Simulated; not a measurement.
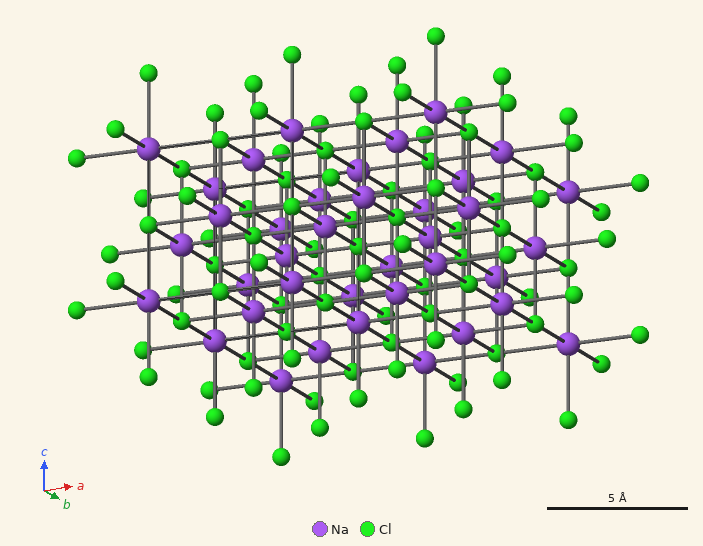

Drawn in the ball-and-stick manner and seen from a general direction. One conventional unit cell is drawn solid; the view covers 2×2×1 cells. A few atoms beyond the faces are included.

The formula is NaCl. Space group: Fm-3m (No. 225). Lattice: face-centred cubic. Prototype: rock salt (NaCl type). In the cell are 4 Na, 4 Cl, which makes 4 formula units. Na bonds to six Cl in an octahedral arrangement at about 2.8 Å. The coordination shell of Cl holds six Na in an octahedral arrangement at about 2.8 Å. The bonds build a three-dimensional framework.

It goes back to a measured structure from the Crystallography Open Database. Earlier steps of the study may have refined or changed the cell and positions. The program was used for an electronic-structure calculation on it.

Cost: the PBEsol single point behind this (16 atoms in its input) needed 1.3 s of wall time on 4 threads of Intel Xeon 6975P-C (Granite Rapids), with a peak memory of 0.83 GiB. The host was shared with other jobs. The program was a development build.
